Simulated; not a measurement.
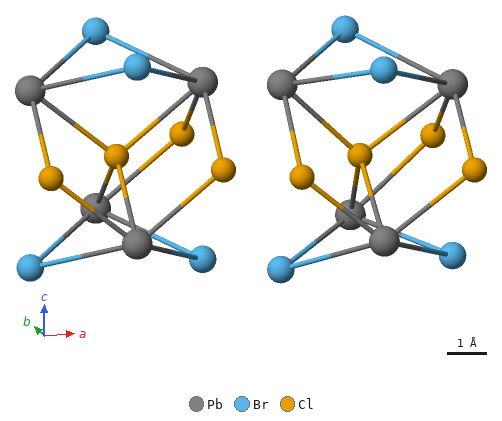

Two geometries of a defect cell of composition Pb$_{8}$Br$_{8}$Cl$_{7}$ (cell charge +1), drawn at one scale. One is the start of a relaxation, the other its converged end. The picture is a ball-and-stick view of the atoms within 4.2 Å of the atom that moves most (axes of the conventional cell (2 times the calculation's cell)), seen slightly off an axis. Lengths and directions refer to the drawn axes.

The calculation used DFT PBEsol, scalar-relativistic, plane waves, PAW. (plane-wave cutoff 420 eV; k-point mesh 4 × 4 × 4; occupations gaussian; smearing width 0.05 eV; no spin polarisation; atoms relaxed in a fixed cell; force threshold 0.02 eV/Å; at most 50 steps)

Question: Which one is relaxed?

Answer: The right one is the relaxed one. Case: Cl vacancy, atoms relaxed. Over 5 geometry steps the energy falls by 0.496 eV per cell of the calculation. The largest force component goes from 0.4 to 0.02 eV/Å. The largest moves, 0.23 Å, are those of Cl atoms. By element the largest moves are Cl 0.23 Å, Pb 0.20 Å, Br 0.14 Å. The cell stays as it was. Among the contacts that change: Br–Pb 3.362 → 3.148 Å, Br–Pb 3.362 → 3.512 Å, Cl–Pb 2.921 → 2.814 Å, Cl–Pb 2.921 → 3.001 Å. Bond angles that change, for instance: Pb–Cl–Pb 113.2° → 126.9°, Pb–Cl–Pb 113.2° → 108.0°, Pb–Cl–Pb 113.2° → 110.0°. Cost: 68 s on 4 threads of AMD EPYC 9R45 96-Core Processor (Zen 5) (shared host), peak memory 2.3 GiB.

Limits of the set-up: the cell is charged, on a uniform background, and energies carry no finite-size correction.
